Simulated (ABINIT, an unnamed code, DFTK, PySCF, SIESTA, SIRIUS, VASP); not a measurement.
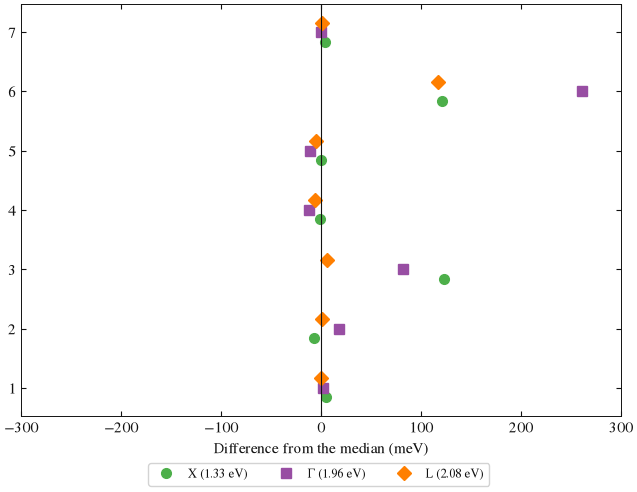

Lowest conduction level at each named k point, counted from the valence-band top at Γ, for zincblende AlAs, space group F-43m (No. 216), 2 atoms in the primitive cell; cubic a = 5.661 Å. Seven programs ran PBEsol (no spin polarisation, no spin-orbit coupling) on the same cell and 8×8×8 k mesh. The plot shows each result less the median of the plane-wave and all-electron runs, which the legend gives.

The programs are ABINIT, the unnamed code, DFTK, PySCF, SIESTA, SIRIUS LAPW and VASP. Which number lies farthest out, and which program is it likely to be?

Number 6, off by +261 meV at Γ; it is SIESTA (local basis). The numbers: 1 SIRIUS LAPW; 2 VASP; 3 PySCF; 4 ABINIT; 5 DFTK; 6 SIESTA; 7 the unnamed code.

The plane-wave and all-electron programs (unnamed code, ABINIT, VASP, DFTK and SIRIUS LAPW) agree within 31 meV at these points; their potentials differ as well, also in the shells treated as valence. SIESTA departs by up to +261 meV (at Γ) and PySCF departs by up to +123 meV (at X).

```csv
program,kind,valence electrons,X (eV),Γ (eV),L (eV)
SIRIUS LAPW,all-electron,–,1.331,1.964,2.080
VASP,plane waves,8,1.319,1.980,2.081
PySCF,local basis,8,1.449,2.044,2.086
ABINIT,plane waves,18,1.325,1.950,2.074
DFTK,plane waves,18,1.326,1.951,2.075
SIESTA,local basis,18,1.447,2.223,2.197
unnamed code,plane waves,18,1.330,1.962,2.081
```

Settings. all-electron FP-LAPW, Fermi-Dirac smearing of 0.05 eV (SIRIUS 7.12.0). VASP PAW PBE potentials, release 64 (As, Al), 520 eV cutoff, Fermi-Dirac smearing of 0.05 eV (VASP 6.6.1). DZVP-MOLOPT-SR/GTH-PBE (potentials made for PBE), 8×8×8 k mesh in the self-consistent step, Fermi-Dirac smearing of 0.05 eV (PySCF). PseudoDojo NC SR PBEsol v0.4.1 standard, 1143 eV cutoff, Fermi-Dirac smearing of 0.05 eV (ABINIT). dojo.nc.sr.pbesol.v0_4_1.standard.upf (PBEsol), 1143 eV cutoff, Fermi-Dirac smearing of 0.05 eV (DFTK 0.8.2). PseudoDojo 0.4 standard (PBEsol files), Fermi-Dirac smearing of 0.05 eV (SIESTA 5.4.2). Unnamed-code PAW, 420 eV cutoff, fixed occupations (unnamed code).

Spin-orbit coupling is left out, which matters for As. LDA, GGA and most meta-GGA functionals understate gaps. The unnamed code and VASP: the PAW data sets were made with another functional. SIESTA and PySCF: the basis of atomic orbitals isn't converged, which shifts gaps and empty levels. PySCF: the potentials were made for another functional.

Cost of the runs:

|  | ABINIT | unnamed code | DFTK | PySCF | SIESTA | SIRIUS | VASP |
| --- | --- | --- | --- | --- | --- | --- | --- |
| wall time | – | 38 s | – | – | – | – | – |
| run on | – | 2 threads | – | – | – | – | – |
| processor | – | Arm Neoverse N1 | – | – | – | – | – |
| launch command | `abinit run.abi > log 2>&1` | `dft run input.yaml --threads 2 --pin off --max-ram 5632MiB --backend cpu --events-out ev --progress --plain --runs-dir out` | `julia --threads=1 run.jl` | `OMP_NUM_THREADS=2 python -u run.py > log` | `siesta AlAs.fdf > AlAs.out 2>&1` | `OMP_NUM_THREADS=1 sirius.scf --input=sirius_start.json --output=start.json; OMP_NUM_THREADS=1 sirius.scf --input=sirius.json --output=output.json --task=1` | `mpirun -np 1 vasp_std > vasp.out` |

Time is that of a single run on a host shared with other jobs, which can slow it. A run may also have computed things that aren't shown. The unnamed code was a development build.
